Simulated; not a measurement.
# Calculations on HfOs

### Vibrations

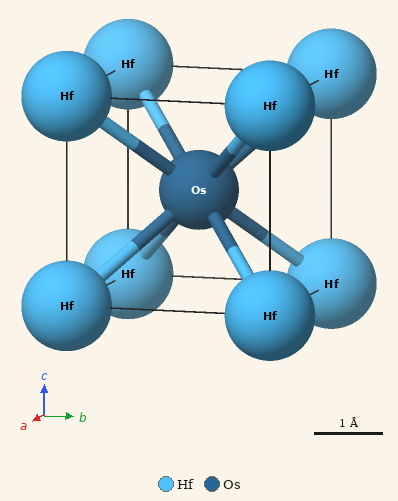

Normal modes of crystalline HfOs relaxed at 15 GPa, at the zone centre. Style: ball-and-stick. Shown: the cell of the calculation, slightly off an axis.

The calculation used DFT PBEsol, scalar-relativistic, plane waves, PAW.

The input:
```yaml
crystal:
  lattice:
    - [3.1645587315, 0.0, 0.0]
    - [0.0, 3.1645587315, 0.0]
    - [0.0, 0.0, 3.1645587315]
  atoms:
    - { symbol: Hf, position: [0.0, 0.0, 0.0] }
    - { symbol: Os, position: [0.5, 0.5, 0.5] }
basis:
  ecutwfc: 420
kpoints:
  mp_grid: { grid: [14, 14, 14] }
hamiltonian:
  xc: pbesol
scf:
  occupations: { method: fermi_dirac, width: 0.15 }
output:
  eigenvalues: true
phonons:
  method: dfpt
  eigenvectors: true
```

Command:
```bash
dft run input.yaml --threads 1 --pin off --max-ram 3072MiB --backend cpu --events-out ev --progress --plain --runs-dir out
```

The frequencies depend somewhat on the k-mesh and the smearing.

Give the spectrum at this point.

Answer. The calculation's cell holds 2 atoms, so there are 3 optical modes, in 1 level. The optical modes span T₁u. No level is unstable.

```json
{"level": "1", "symmetry": "T₁u", "frequency (cm⁻¹)": "178", "activity": "infrared-active"}
```

In this calculation the crystal has no gap, so free carriers would screen its infrared response.

The modes drawn as arrows (one member of each degenerate set):

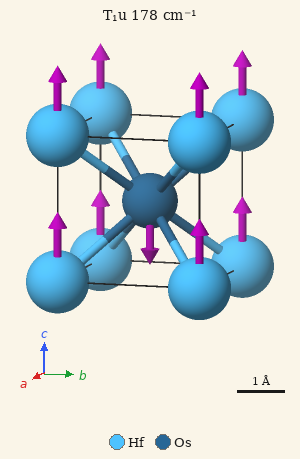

### Vibrations

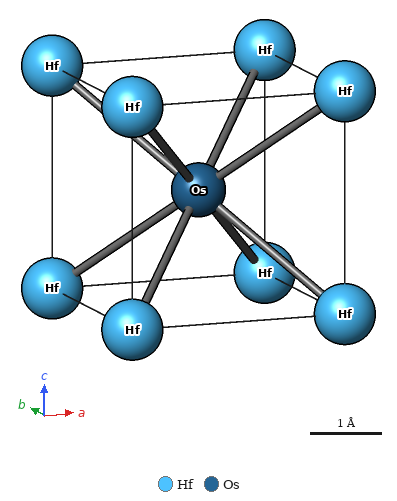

Normal modes of a crystal of HfOs at 0.98 times its rest volume, space group Pm-3m (No. 221), at the zone centre. Style: ball-and-stick. Shown: the cell of the calculation, slightly off an axis.

Method: DFT PBEsol, scalar-relativistic, plane waves, PAW. Set-up: plane-wave cutoff 420 eV; k-point mesh 14 × 14 × 14; occupations fermi dirac; smearing width 0.15 eV; no spin polarisation.

The frequencies depend somewhat on the k-mesh and the smearing.

Q: Which optical modes does it have, at what frequencies, and is it stable there?

A: The calculation's cell holds 2 atoms, so there are 3 optical modes, in 1 level. The optical modes span T₁u. No level is unstable.

| level | symmetry | frequency (cm⁻¹) | activity |
| --- | --- | --- | --- |
| 1 | T₁u | 164 | infrared-active |

In this calculation the crystal has no gap, so free carriers would screen its infrared response.

The displacement patterns (one member of each degenerate set):

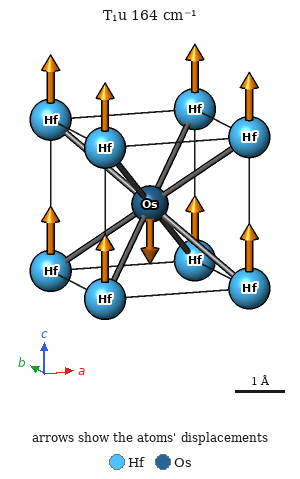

### One mode

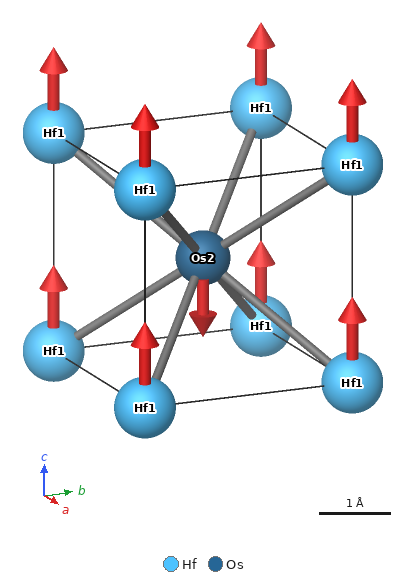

One vibrational mode of a crystal of HfOs at the zone centre. The red arrows give the relative displacements of the atoms. Style: ball-and-stick. Shown: the cell of the calculation, slightly off an axis.

Level of theory: DFT PBEsol, scalar-relativistic, plane waves, PAW.

The input:
```yaml
crystal:
  lattice:
    - [3.2239849532, 0.0, 0.0]
    - [0.0, 3.2239849532, 0.0]
    - [0.0, 0.0, 3.2239849532]
  atoms:
    - { symbol: Hf, position: [0.0, 0.0, 0.0] }
    - { symbol: Os, position: [0.5, 0.5, 0.5] }
basis:
  ecutwfc: 420
kpoints:
  mp_grid: { grid: [14, 14, 14] }
hamiltonian:
  xc: pbesol
scf:
  occupations: { method: fermi_dirac, width: 0.15 }
output:
  eigenvalues: true
phonons:
  method: dfpt
  eigenvectors: true
```

Launched with:
```bash
dft run input.yaml --threads 1 --pin off --max-ram 3072MiB --backend cpu --events-out ev --progress --plain --runs-dir out
```

The frequencies depend somewhat on the k-mesh and the smearing.

### Describe the mode and give its frequency.

This is the T₁u mode (triply degenerate; one member of the set is drawn) at 157 cm⁻¹, the only optical level, infrared-active by symmetry. The Hf sublattice moves against the Os sublattice, along c; the kinetic energy is shared as Hf 52 %, Os 48 %. In this calculation the crystal has no gap, so free carriers would screen its infrared response.

### One mode

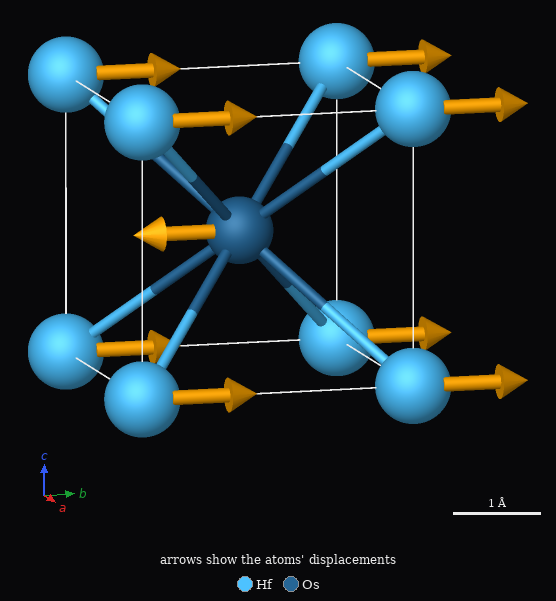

One vibrational mode of crystalline HfOs at 1.02 times its rest volume at the zone centre. The orange arrows are the displacements of the atoms (eigenvector over the root of the mass), of arbitrary overall length and sign. A ball-and-stick model of the cell of the calculation, seen slightly off an axis.

Computed with DFT PBEsol, scalar-relativistic, plane waves, PAW. (plane-wave cutoff 420 eV; k-point mesh 14 × 14 × 14; occupations fermi dirac; smearing width 0.15 eV; no spin polarisation)

The frequencies depend somewhat on the k-mesh and the smearing.

> Describe the mode and give its frequency.

This is the T₁u mode (triply degenerate; one member of the set is drawn) at 4.48 THz, the only optical level, infrared-active by symmetry. The Hf sublattice moves against the Os sublattice, along b; the kinetic energy is shared as Hf 52 %, Os 48 %. In this calculation the crystal has no gap, so free carriers would screen its infrared response.

Timing: 4 timed runs behind this (PBEsol phonon) needed 55 to 78 s of wall time each, on one thread of Arm Neoverse V1 or Arm Neoverse V2. The hosts were shared, so the times are rough. The program was a development build.
